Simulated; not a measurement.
Rh: several calculations on one system

**1. Relaxation**

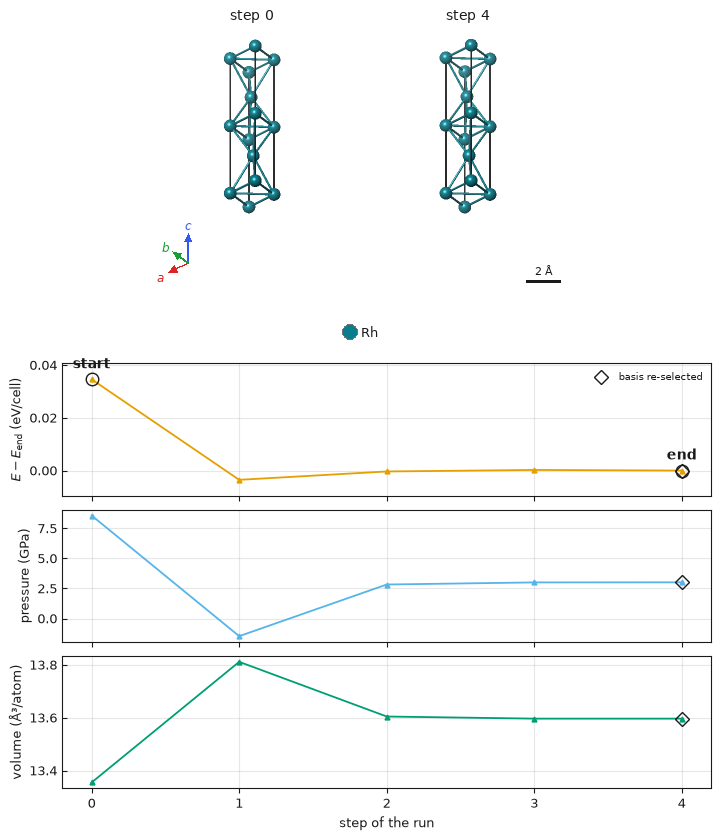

First and last geometry of a relaxation of a crystal of Rh (set up in P6_3/mmc), with the history of the run. The picture is a ball-and-stick view of the cell of the calculation, seen from a free direction.

Case: relaxed at 3 GPa.

The calculation used DFT r2SCAN, scalar-relativistic, plane waves, PAW.

The input:
```yaml
crystal:
  lattice:
    - [2.6635357274, 0.0, 0.0]
    - [-1.3317678637, 2.3066896038, 0.0]
    - [0.0, 0.0, 8.6947712886]
  atoms:
    - { symbol: Rh, position: [0.0, 0.0, 0.0] }
    - { symbol: Rh, position: [0.3333333333, 0.6666666667, 0.25] }
    - { symbol: Rh, position: [0.0, 0.0, 0.5] }
    - { symbol: Rh, position: [0.6666666667, 0.3333333333, 0.75] }
basis:
  ecutwfc: 500
kpoints:
  mp_grid: { grid: [18, 18, 6] }
hamiltonian:
  xc: r2scan
scf:
  occupations: { method: gaussian, width: 0.1 }
output:
  forces: true
  stress: true
  eigenvalues: true
relax:
  adjacent_minimum: "off"
  f_tol: 0.008
  max_steps: 50
  cell: { stress_tol: 0.08, p_target: 3.0 }
```

Launched with:
```bash
dft run input.yaml --threads 1 --pin off --max-ram 2560MiB --backend cpu --events-out ev --progress --plain --runs-dir out
```

Did the run converge, and what did it change?

Answer. It converged. Over 3 accepted moves (4 points after the start) the energy falls by 34.6 meV per cell of the calculation. With the target pressure of 3 GPa, the enthalpy E + pV changes by −16.5 meV per cell of the calculation. All forces vanish by symmetry, so only the cell relaxes. Pressure: 8.57 GPa at the start and 3.01 GPa at the end. At 1 point the geometry stayed and the basis and grid were re-selected for the new cell (energy shift of 0.2 meV per cell of the calculation at most each time). No atom moves by more than 0.005 Å relative to the cell. The volume changes by +1.8 %, with a = b 2.664 → 2.680 Å (+0.6 %), c 8.695 → 8.746 Å (+0.6 %). Among the contacts that change: Rh1–Rh1 2.664 → 2.680 Å. The space group stays P6_3/mmc (No. 194). The run took 4.9 min on 1 thread of AMD EPYC (Zen 3) (shared host), peak memory 0.68 GiB.

| step | E − E(0), meV/atom | pressure, GPa | volume, Å³/atom | note |
| --- | --- | --- | --- | --- |
| 0 | 0.00 | 8.57 | 13.355 |  |
| 1 | -9.53 | -1.47 | 13.811 |  |
| 2 | -8.74 | 2.83 | 13.604 |  |
| 3 | -8.59 | 3.01 | 13.596 |  |
| 4 | -8.65 | 3.01 | 13.596 | same geometry, new basis |

**2. Relaxation**

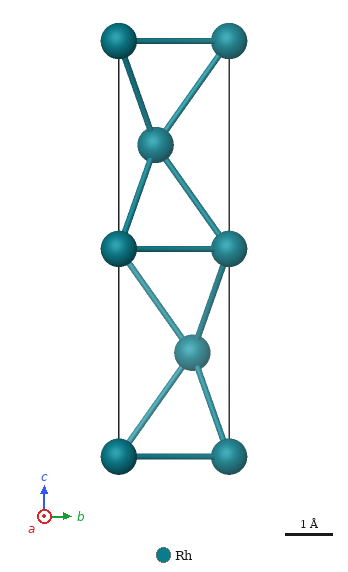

This is the input geometry for a relaxation of crystalline Rh (set up in P6_3/mmc). The picture is a ball-and-stick view of the cell of the calculation, seen along the a axis.

Case: relaxed at -3 GPa.

These are results of an electronic-structure code, DFT r2SCAN, scalar-relativistic, plane waves, PAW, not measurements.

Input
```yaml
crystal:
  lattice:
    - [2.7142682012, 0.0, 0.0]
    - [-1.3571341006, 2.3506252149, 0.0]
    - [0.0, 0.0, 8.8603809526]
  atoms:
    - { symbol: Rh, position: [0.0, 0.0, 0.0] }
    - { symbol: Rh, position: [0.3333333333, 0.6666666667, 0.25] }
    - { symbol: Rh, position: [0.0, 0.0, 0.5] }
    - { symbol: Rh, position: [0.6666666667, 0.3333333333, 0.75] }
basis:
  ecutwfc: 500
kpoints:
  mp_grid: { grid: [18, 18, 6] }
hamiltonian:
  xc: r2scan
scf:
  occupations: { method: gaussian, width: 0.1 }
output:
  forces: true
  stress: true
  eigenvalues: true
relax:
  adjacent_minimum: "off"
  f_tol: 0.008
  max_steps: 50
  cell: { stress_tol: 0.08, p_target: -3.0 }
```

Command:
```bash
dft run input.yaml --threads 1 --pin off --max-ram 2560MiB --backend cpu --events-out ev --progress --plain --runs-dir out
```

> What does the optimiser find from here?

After 2 accepted moves (4 points after the start) the energy has fallen by 31.6 meV per cell of the calculation. With the target pressure of -3 GPa, the enthalpy E + pV changes by −13.5 meV per cell of the calculation. All forces vanish by symmetry, so only the cell relaxes. The pressure goes from −7.38 to −3.00 GPa. The line search rejected the trial step at point 1 of the run, counted from 0. The SCF was repeated once at an unchanged geometry on a basis and grid sized afresh for the cell, which shifted the energy by 0.2 meV per cell of the calculation at most. The atoms keep their places relative to the cell (all moves are under 0.005 Å). The drawn cell changes as follows: a = b 2.714 → 2.699 Å (−0.6 %), c 8.860 → 8.808 Å (−0.6 %); the volume changes by −1.7 %. Some distances before and after: Rh1–Rh1 2.714 → 2.699 Å. The space group stays P6_3/mmc (No. 194). The run took 5.6 min on 1 thread of AMD EPYC (Zen 3), with other jobs on the host, peak memory 0.7 GiB.

**3. A change**

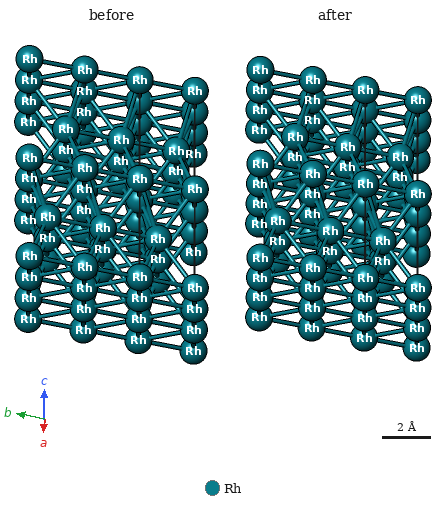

Left: crystalline Rh (set up in P6_3/mmc). Right: the same structure after one change, at the same scale. A ball-and-stick model of the cell of the calculation, repeated 3 × 3 × 1 with one cell outlined, seen from a free direction.

Theory: DFT r2SCAN, scalar-relativistic, plane waves, PAW. Settings: plane-wave cutoff 500 eV; k-point mesh 18 × 18 × 6; occupations gaussian; smearing width 0.1 eV; no spin polarisation.

The crystal is put under a hydrostatic pressure of 60 GPa. Cell and atoms are relaxed at that pressure.

What does the change do?

The energy rises by 302 meV per atom. The pressure goes from 0.0 to 60.0 GPa. The volume changes by −13.7 %, with a = b 2.689 → 2.560 Å (−4.8 %), c 8.777 → 8.361 Å (−4.7 %). The atoms keep their places relative to the cell (all moves are under 0.005 Å). Some distances before and after: Rh–Rh 2.688 → 2.560 Å. The space group stays P6_3/mmc (No. 194).
